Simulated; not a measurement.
## Geometry relaxation, with input and output: CdCl2 (part 2 of 2)

CdCl2 (R-3m, 3 atoms in the cell); DFT, PBEsol, plane waves, PAW, no spin polarisation; cutoff 420 eV, 9×9×9 k-mesh, Fermi–Dirac smearing of 0.03 eV. The structure derives from a Materials Project entry. Some settings of this run were made unusual or wrong on purpose.

Geometry of the input (Å; fractional positions):
```
1.4779  0.8533  4.6789
-1.4779  0.8533  4.6789
0.0000  -1.7065  4.6789
Cd 0.0000  0.0000  0.0000
Cl 0.7454  0.7454  0.7454
Cl 0.2546  0.2546  0.2546
```

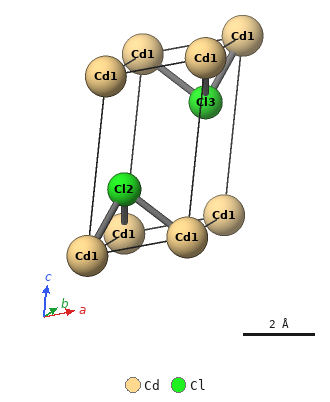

Fig. 1: The geometry at step 3 of the log (ball-and-stick view of the reduced cell, seen slightly off an axis; atoms are numbered from 1 in the order of the input).

What the program printed, continued
```
SCF iter   1: F=—  HF=-10301.540675 eV  |F-HF|=—  |Δ(HF+E_count)|=         —  Δρ=1.79e-3  dr2=9.92e-4  ethr=2.98e-6  ⟨swp⟩=2.0  Hψ=11136  notcnv=0
preconditioner: auto → none  [insulator: Δε(μ)=1.355 eV  Ē_g=14.954 eV  σ=0.030 eV  W_gap=1.00  n_scr=10 (ndim 8)  ℏωp=31.8 eV  f_vac=0.001  D(μ)=0.00/eV (n_scr^D=0)  ε∞_Penn≈5.5]
SCF iter   2: F=—  HF=-10301.540427 eV  |F-HF|=—  |Δ(HF+E_count)|=   2.48e-4  Δρ=7.29e-4  dr2=2.14e-4  ethr=2.92e-6  ⟨swp⟩=2.5  Hψ=2687  notcnv=0
SCF iter   3: F=—  HF=-10301.540381 eV  |F-HF|=—  |Δ(HF+E_count)|=   4.61e-5  Δρ=3.67e-4  dr2=4.14e-5  ethr=6.28e-7  ⟨swp⟩=2.0  Hψ=2262  notcnv=0
SCF iter   4: F=—  HF=-10301.540373 eV  |F-HF|=—  |Δ(HF+E_count)|=   8.24e-6  Δρ=1.64e-4  dr2=6.52e-6  ethr=1.22e-7  ⟨swp⟩=2.0  Hψ=2007  notcnv=0
SCF iter   5: F=—  HF=-10301.540376 eV  |F-HF|=—  |Δ(HF+E_count)|=   3.35e-6  Δρ=4.23e-5  dr2=3.29e-7  ethr=1.92e-8  ⟨swp⟩=3.0  Hψ=2912  notcnv=0
SCF iter   6: F=—  HF=-10301.540376 eV  |F-HF|=—  |Δ(HF+E_count)|=   4.74e-7  Δρ=6.96e-6  dr2=6.51e-9  ethr=9.68e-10  ⟨swp⟩=2.2  Hψ=2197  notcnv=0
SCF iter   7: F=—  HF=-10301.540376 eV  |F-HF|=—  |Δ(HF+E_count)|=   1.20e-9  Δρ=5.28e-7  dr2=4.01e-11  ethr=1.91e-11  ⟨swp⟩=2.7  Hψ=2724  notcnv=0
SCF iter   8: F=—  HF=-10301.540376 eV  |F-HF|=—  |Δ(HF+E_count)|=  1.64e-11  Δρ=3.77e-8  dr2=3.03e-13  ethr=1.18e-13 (applied; sched 1.00e-12)  ⟨swp⟩=2.4  Hψ=2819  notcnv=0
SCF iter   9: F=—  HF=-10301.540376 eV  |F-HF|=—  |Δ(HF+E_count)|=  1.82e-12  Δρ=5.93e-9  dr2=3.27e-15  ethr=8.92e-16 (applied; sched 1.00e-12)  ⟨swp⟩=2.0  Hψ=3039  notcnv=0
SCF iter  10: F=-10301.540376 eV  HF=-10301.540376 eV  |F-HF|=3.64e-12  |Δ(HF+E_count)|=    0.00e0  Δρ=7.48e-10  dr2=5.44e-17  ethr=1.00e-12  ⟨swp⟩=1.5  Hψ=5285  notcnv=0
SCF 6 converged in 10 iterations: F = -10301.540376 eV  dr2 = 5.44e-17
relax step   6: F+E_penalty+E_count = -10301.54037564 eV  Δ(F+E_penalty+E_count) = -4.789e-3 eV  max|allowed force component| = 3.011e-2 eV/Å  Δτ_max = 0.0043 Å  P = +121.658 GPa  Ω = 35.402 Å³  fix = [volume]  reactions: volume +121.658 GPa  (10 SCF iters, accepted)
iter 1 solved again at ethr=2.76e-8 eV; its pass at ethr=3.10e-3 eV (dr2=9.37e-6 eV) is discarded
SCF iter   1: F=—  HF=-10301.540401 eV  |F-HF|=—  |Δ(HF+E_count)|=         —  Δρ=1.13e-4  dr2=9.06e-6  ethr=2.76e-8  ⟨swp⟩=2.0  Hψ=9500  notcnv=0
preconditioner: auto → none  [insulator: Δε(μ)=1.333 eV  Ē_g=14.950 eV  σ=0.030 eV  W_gap=1.00  n_scr=10 (ndim 8)  ℏωp=31.8 eV  f_vac=0.001  D(μ)=0.00/eV (n_scr^D=0)  ε∞_Penn≈5.5]
SCF iter   2: F=—  HF=-10301.540406 eV  |F-HF|=—  |Δ(HF+E_count)|=   4.68e-6  Δρ=6.97e-5  dr2=3.01e-6  ethr=2.66e-8  ⟨swp⟩=2.0  Hψ=2273  notcnv=0
SCF iter   3: F=—  HF=-10301.540402 eV  |F-HF|=—  |Δ(HF+E_count)|=   3.12e-6  Δρ=2.92e-5  dr2=1.66e-7  ethr=8.84e-9  ⟨swp⟩=2.0  Hψ=2250  notcnv=0
SCF iter   4: F=—  HF=-10301.540402 eV  |F-HF|=—  |Δ(HF+E_count)|=   4.46e-8  Δρ=5.98e-6  dr2=4.16e-9  ethr=4.89e-10  ⟨swp⟩=2.2  Hψ=2651  notcnv=0
SCF iter   5: F=—  HF=-10301.540402 eV  |F-HF|=—  |Δ(HF+E_count)|=  1.86e-10  Δρ=9.39e-7  dr2=1.17e-10  ethr=1.22e-11  ⟨swp⟩=2.4  Hψ=2778  notcnv=0
SCF iter   6: F=—  HF=-10301.540402 eV  |F-HF|=—  |Δ(HF+E_count)|=  2.55e-11  Δρ=1.91e-7  dr2=8.38e-12  ethr=3.45e-13 (applied; sched 1.00e-12)  ⟨swp⟩=2.3  Hψ=2989  notcnv=0
SCF iter   7: F=—  HF=-10301.540402 eV  |F-HF|=—  |Δ(HF+E_count)|=  1.82e-12  Δρ=2.16e-8  dr2=1.37e-13  ethr=2.46e-14 (applied; sched 1.00e-12)  ⟨swp⟩=2.0  Hψ=2729  notcnv=0
SCF iter   8: F=—  HF=-10301.540402 eV  |F-HF|=—  |Δ(HF+E_count)|=    0.00e0  Δρ=4.28e-9  dr2=2.40e-15  ethr=4.03e-16 (applied; sched 1.00e-12)  ⟨swp⟩=2.0  Hψ=2396  notcnv=0
SCF iter   9: F=-10301.540402 eV  HF=-10301.540402 eV  |F-HF|=3.64e-12  |Δ(HF+E_count)|=  1.82e-12  Δρ=3.77e-10  dr2=1.51e-17  ethr=1.00e-12  ⟨swp⟩=1.4  Hψ=5181  notcnv=0
SCF 7 converged in 9 iterations: F = -10301.540402 eV  dr2 = 1.51e-17
relax step   7: F+E_penalty+E_count = -10301.54040239 eV  Δ(F+E_penalty+E_count) = -2.675e-5 eV  max|allowed force component| = 1.484e-3 eV/Å  Δτ_max = 0.0007 Å  P = +121.535 GPa  Ω = 35.402 Å³  energy of the carried Pulay correction = +5.969e-18 eV  fix = [volume]  reactions: volume +121.535 GPa  (9 SCF iters, accepted)
Basis set: ecut = 420 eV, 683 PW (Γ), FFT grids on a1−a3, a2−a3, a3, exchange–correlation on 40×40×80 points (8 copies of the dense FFT grid, shifted against one another)
Initial wavefunctions: pseudopotential atomic-orbital guess (no wavefunctions were taken with the density)
iter 1 solved again at ethr=7.48e-8 eV; its pass at ethr=3.10e-3 eV (dr2=2.54e-5 eV) is discarded
SCF iter   1: F=—  HF=-10301.541595 eV  |F-HF|=—  |Δ(HF+E_count)|=         —  Δρ=2.53e-4  dr2=3.01e-6  ethr=7.48e-8  ⟨swp⟩=3.1  Hψ=13288  notcnv=0
preconditioner: auto → none  [insulator: Δε(μ)=1.334 eV  Ē_g=14.949 eV  σ=0.030 eV  W_gap=1.00  n_scr=10 (ndim 8)  ℏωp=31.8 eV  f_vac=0.001  D(μ)=0.00/eV (n_scr^D=0)  ε∞_Penn≈5.5]
SCF iter   2: F=—  HF=-10301.541593 eV  |F-HF|=—  |Δ(HF+E_count)|=   1.89e-6  Δρ=1.19e-4  dr2=6.82e-7  ethr=8.87e-9  ⟨swp⟩=2.0  Hψ=2972  notcnv=0
SCF iter   3: F=—  HF=-10301.541595 eV  |F-HF|=—  |Δ(HF+E_count)|=   1.33e-6  Δρ=3.53e-5  dr2=1.82e-7  ethr=2.01e-9  ⟨swp⟩=2.0  Hψ=2706  notcnv=0
SCF iter   4: F=—  HF=-10301.541595 eV  |F-HF|=—  |Δ(HF+E_count)|=   6.89e-8  Δρ=7.42e-6  dr2=4.25e-8  ethr=5.34e-10  ⟨swp⟩=2.1  Hψ=2609  notcnv=0
SCF iter   5: F=—  HF=-10301.541595 eV  |F-HF|=—  |Δ(HF+E_count)|=   7.55e-9  Δρ=2.32e-6  dr2=5.17e-10  ethr=1.25e-10  ⟨swp⟩=2.0  Hψ=2174  notcnv=0
SCF iter   6: F=—  HF=-10301.541595 eV  |F-HF|=—  |Δ(HF+E_count)|=  4.13e-10  Δρ=3.29e-7  dr2=1.28e-11  ethr=1.52e-12  ⟨swp⟩=2.6  Hψ=3218  notcnv=0
SCF iter   7: F=—  HF=-10301.541595 eV  |F-HF|=—  |Δ(HF+E_count)|=  9.09e-12  Δρ=3.06e-8  dr2=9.52e-14  ethr=3.76e-14 (applied; sched 1.00e-12)  ⟨swp⟩=2.8  Hψ=3106  notcnv=0
SCF iter   8: F=—  HF=-10301.541595 eV  |F-HF|=—  |Δ(HF+E_count)|=    0.00e0  Δρ=2.55e-9  dr2=4.77e-16  ethr=2.80e-16 (applied; sched 1.00e-12)  ⟨swp⟩=2.2  Hψ=2907  notcnv=0
SCF iter   9: F=-10301.541595 eV  HF=-10301.541595 eV  |F-HF|=3.64e-12  |Δ(HF+E_count)|=  1.82e-12  Δρ=2.22e-10  dr2=3.66e-18  ethr=1.00e-12  ⟨swp⟩=2.0  Hψ=3586  notcnv=0
SCF 8 converged in 9 iterations: F = -10301.541595 eV  dr2 = 3.66e-18
relax step   8: F+E_penalty+E_count = -10301.54159472 eV  Δ(F+E_penalty+E_count) = -1.192e-3 eV  max|allowed force component| = 2.114e-3 eV/Å  Δτ_max = 0.0000 Å  P = +121.592 GPa  Ω = 35.402 Å³  fix = [volume]  reactions: volume +121.592 GPa  stress off target by 1.85e-1 GPa on what of the cell is left free  SCF on the basis re-selected at this cell (its energy is not comparable with the rows above)  (9 SCF iters)
```

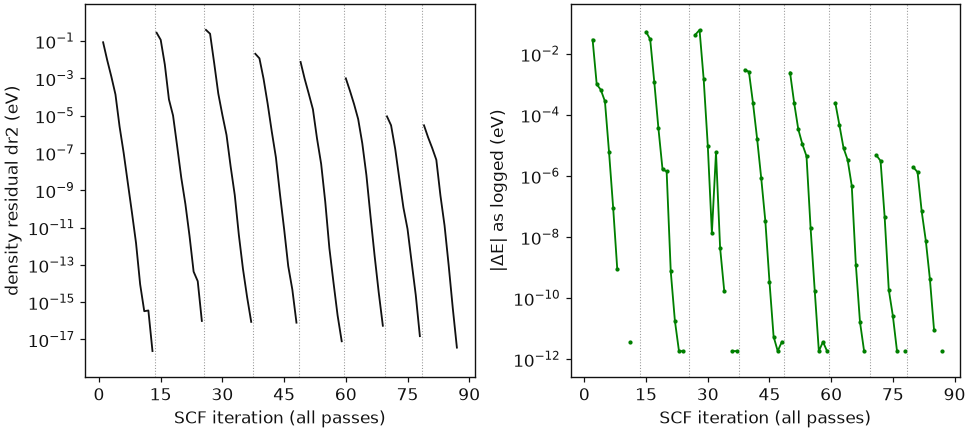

Fig. 2: Convergence of the self-consistent field: density residual dr2 and size of the energy change against the SCF iteration. The dotted lines part the SCF passes of the relaxation: geometry steps, rejected trials and re-solves on a re-selected basis. The 8 passes take 9 to 13 iterations each, 87 in all.

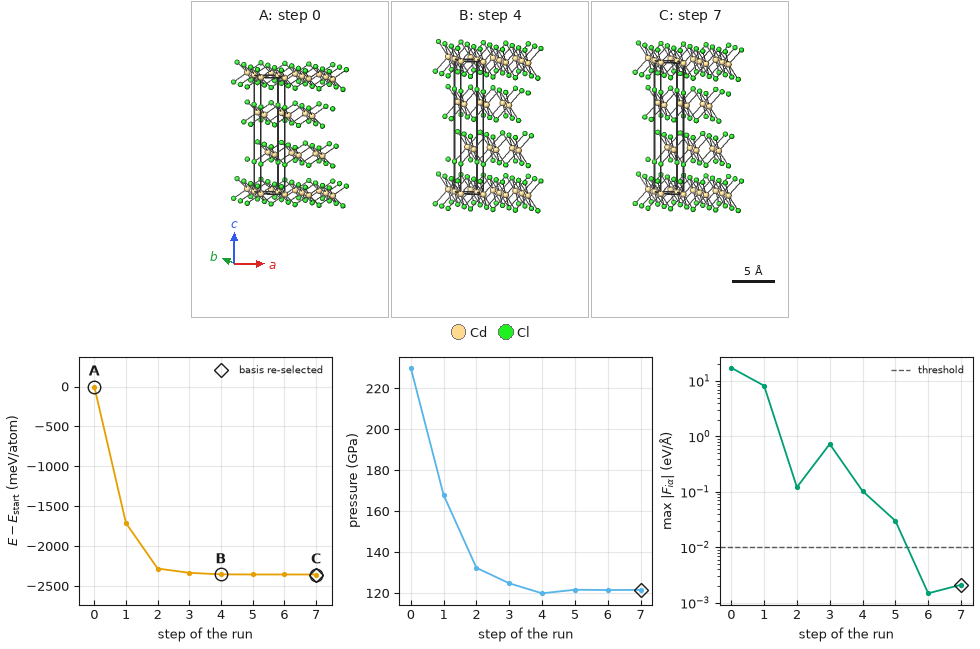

Fig. 3: Frames of the relaxation (ball-and-stick view of the cell 3 times as large as that of the calculation, set on its symmetry axes, repeated 3 × 2 × 1, with bonded neighbours outside it, seen slightly off an axis) above the curves, on which the letters mark them (the first geometry is step 0 here and step 1 in the log).

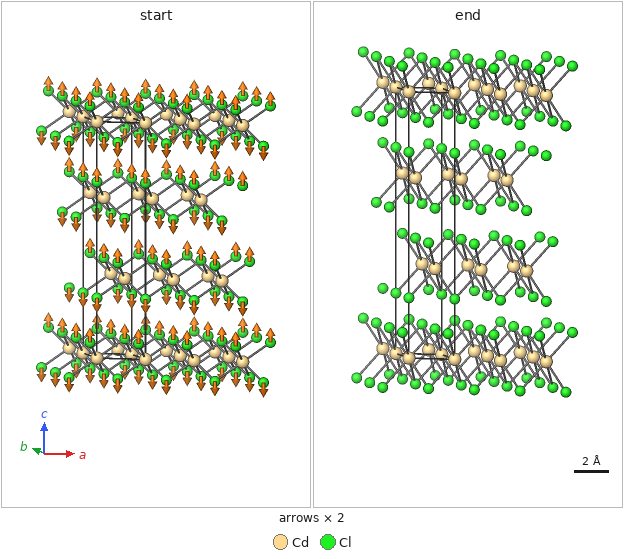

Fig. 4: Before (left) and after (right) the relaxation, at one scale (ball-and-stick view of the cell 3 times as large as that of the calculation, set on its symmetry axes, repeated 3 × 2 × 1, with bonded neighbours outside it, seen slightly off an axis). The orange arrows give the displacements (without the part carried along by the change of the cell), magnified 2 times. Over 6 geometry steps the energy falls by 2354 meV per atom. The largest force component goes from 17 to 0.0021 eV/Å. The pressure goes from 230.11 to 121.59 GPa. The largest moves relative to the cell, 0.45 Å, are those of Cl2 and Cl3. Cd stays in place. The drawn cell changes at constant volume: a = b 2.956 → 2.785 Å (−5.8 %), c 14.037 → 15.809 Å (+12.6 %). Among the contacts that change: Cd1–Cl2 2.033 → 2.334 Å. Among the angles that change: Cl2–Cd1–Cl2 93.3° → 73.3°, Cl2–Cd1–Cl3 86.7° → 106.7°, Cd1–Cl2–Cd1 93.3° → 73.3°. The space group stays R-3m (No. 166). A last SCF at the same geometry on a re-selected plane-wave basis shifts the energy by −0.4 meV per atom. (Atoms are counted from 1 in the order of the input.)

```
basis re-selected at this cell: Δ(F+E_penalty+E_count) = -1.192e-3 eV, ΔP = +0.058 GPa vs the last step (what re-selecting the basis moved, of the pressure what is left beyond the Pulay correction that the steps carried, after the strain that the cell walked since its last selection, with what the two solves' SCF thresholds leave and, on support functions, any second-order correction that the steps lacked; it is no measure of the basis error at this ecutwfc). The dense FFT grid was sized anew with the basis: this SCF ran on 20×20×40 points, the steps before it on 20×20×36, so part of this shift can come from that change (see relax.cell in the input reference). This SCF's stress stands 1.85e-1 GPa from its target on what of the cell is left free (relax.cell.stress_tol is 6.60e-1 GPa) and its largest allowed force component is 2.11e-3 eV/Å (relax.f_tol is 1.00e-2 eV/Å): within both
SCF converged after 9 iterations
Free energy (F): -10301.541595 eV
Harris-Foulkes:  -10301.541595 eV  (|F-HF|=3.64e-12)
Internal energy: -10301.541595 eV  (E = F + TS)
E sigma→0 (E₀):  -10301.541595 eV
Fermi energy:    19.794878 eV
--- Per-component energies (eV) ---
  E_band       = -175.628472
  E_kinetic    = 862.455945
  E_local      = -3460.991434  (includes V_loc(G=0)·N_el)
  E_nonlocal   = 99.511950
  E_hartree    = 1670.357804
  E_xc         = -401.184936
  E_vxc        = -482.179864  (∫ρ·V_xc dr)
  E_paw        = -5298.791461  (= ΣΔE_a)
  E_vpaw       = -535.140875  (= ΣTr[D̂ρ^β])
  E_aug_tail   = 0.000199  (compensation charges beyond the density's cutoff)
  E_ewald      = -3773.398484
  E_core_change = 0.498824  (= ΣΔE_core)
  E_smearing   = -0.000000  (= −TS)
  E_closure    = 0.000000  (closes the sum)
  Σ components = -10301.541595   (vs F -10301.541595, Δ=0.00e0)
--- Forces (eV/Å), atoms counted from 1 ---
  atom   1  Cd     0.00000000     0.00000000    -0.00000000
  atom   2  Cl     0.00000000    -0.00000000    -0.00211369
  atom   3  Cl     0.00000000     0.00000000     0.00211369
  max |Σ_I F_I| component: 5.78e-19 eV/Å
--- Stress (GPa, compression-positive) ---
      121.499832       0.000000       0.000000
        0.000000     121.499832      -0.000000
        0.000000      -0.000000     121.777431
  P = ⅓ Tr σ = 121.5924 GPa (1215.924 kbar)
--- Relaxed structure (7 steps of the walk, 7 accepted, 1 SCFs on fresh bases) ---
  F+E_penalty+E_count = -10301.54159472 eV   max|allowed force component| = 2.114e-3 eV/Å   (the final SCF, on the basis selected at the relaxed cell)
  cell:  # Å, volume = 35.4020 Å³
    - [1.3926034102361178, 0.8040199537742136, 5.269658245304869]
    - [-1.3926034102361178, 0.8040199537742136, 5.269658245304869]
    - [3.678546926703942e-17, -1.6080399075484273, 5.269658245304869]
  atoms:
    - { symbol: Cd, position: [1.3800336929055913e-18, 1.3800336929055912e-18, 1.380033692905591e-18] }
    - { symbol: Cl, position: [0.7736607427670236, 0.7736607427670236, 0.7736607427670236] }
    - { symbol: Cl, position: [0.22633925723297652, 0.22633925723297652, 0.22633925723297652] }
```

Trajectory as extended XYZ (Å, eV, eV/Å), 8 frames, from step=1 to step=8
```
3
Lattice="1.4779 0.8533 4.6789 -1.4779 0.8533 4.6789 0.0000 -1.7065 4.6789" Properties=species:S:1:pos:R:3:forces:R:3 step=1 energy=-10294.47753 pressure_GPa=230.11
Cd    0.0000    0.0000    0.0000    0.0000   0.0000   0.0000
Cl    0.0000    0.0000   10.4626    0.0000   0.0000  17.3155
Cl    0.0000    0.0000    3.5741    0.0000   0.0000 -17.3155
3
Lattice="1.4877 0.8589 4.6177 -1.4877 0.8589 4.6177 0.0000 -1.7178 4.6177" Properties=species:S:1:pos:R:3:forces:R:3 step=2 energy=-10299.60852 pressure_GPa=167.97
Cd    0.0000    0.0000    0.0000    0.0000   0.0000   0.0000
Cl    0.0000    0.0000   10.5230    0.0000   0.0000   8.2212
Cl    0.0000    0.0000    3.3300    0.0000   0.0000  -8.2212
3
Lattice="1.4520 0.8383 4.8471 -1.4520 0.8383 4.8471 0.0000 -1.6767 4.8471" Properties=species:S:1:pos:R:3:forces:R:3 step=3 energy=-10301.31702 pressure_GPa=132.39
Cd    0.0000    0.0000    0.0000    0.0000   0.0000   0.0000
Cl    0.0000    0.0000   11.2407    0.0000   0.0000  -0.1215
Cl    0.0000    0.0000    3.3007    0.0000   0.0000   0.1215
3
Lattice="1.4181 0.8187 5.0821 -1.4181 0.8187 5.0821 0.0000 -1.6374 5.0821" Properties=species:S:1:pos:R:3:forces:R:3 step=4 energy=-10301.47887 pressure_GPa=124.82
Cd    0.0000    0.0000    0.0000    0.0000   0.0000   0.0000
Cl    0.0000    0.0000   11.8066    0.0000   0.0000  -0.7300
Cl    0.0000    0.0000    3.4398    0.0000   0.0000   0.7300
3
Lattice="1.3855 0.7999 5.3235 -1.3855 0.7999 5.3235 0.0000 -1.5999 5.3235" Properties=species:S:1:pos:R:3:forces:R:3 step=5 energy=-10301.53559 pressure_GPa=119.93
Cd    0.0000    0.0000    0.0000    0.0000   0.0000   0.0000
Cl    0.0000    0.0000   12.3598    0.0000   0.0000  -0.1036
Cl    0.0000    0.0000    3.6107    0.0000   0.0000   0.1036
3
Lattice="1.3928 0.8041 5.2680 -1.3928 0.8041 5.2680 0.0000 -1.6083 5.2680" Properties=species:S:1:pos:R:3:forces:R:3 step=6 energy=-10301.54038 pressure_GPa=121.66
Cd    0.0000    0.0000    0.0000    0.0000   0.0000   0.0000
Cl    0.0000    0.0000   12.2262    0.0000   0.0000   0.0301
Cl    0.0000    0.0000    3.5779    0.0000   0.0000  -0.0301
3
Lattice="1.3926 0.8040 5.2697 -1.3926 0.8040 5.2697 0.0000 -1.6080 5.2697" Properties=species:S:1:pos:R:3:forces:R:3 step=7 energy=-10301.54040 pressure_GPa=121.53
Cd    0.0000    0.0000    0.0000    0.0000   0.0000   0.0000
Cl    0.0000    0.0000   12.2308    0.0000   0.0000  -0.0015
Cl    0.0000    0.0000    3.5782    0.0000   0.0000   0.0015
3
Lattice="1.3926 0.8040 5.2697 -1.3926 0.8040 5.2697 0.0000 -1.6080 5.2697" Properties=species:S:1:pos:R:3:forces:R:3 step=8 energy=-10301.54160 pressure_GPa=121.59
Cd    0.0000    0.0000    0.0000    0.0000   0.0000   0.0000
Cl    0.0000    0.0000   12.2308    0.0000   0.0000  -0.0021
Cl    0.0000    0.0000    3.5782    0.0000   0.0000   0.0021
```

Outcome

- outcome: converged
- space group (tolerance 0.01 Å): R-3m (166)
- electrons treated: 34
- free energy: −10301.5416 eV
- Fermi energy: 19.795 eV
- pressure: 121.59 GPa
- final volume: 35.40 Å³
- largest force (length of the vector) at the end: 0.002 eV/Å
- final cell: a = 5.510 Å, b = 5.510 Å, c = 5.510 Å, α = 29.28°, β = 29.28°, γ = 29.28°
- wall time: 16 s
- peak memory: 0.41 GiB

Remarks

A setting was made wrong on purpose: an extremely tight threshold (`scf.convergence.dr2_threshold`). The threshold was met all the same, at the cost of more iterations.

Hardware: one thread of Intel Xeon 6975P-C (Granite Rapids). The host was shared, and the program was a development build.
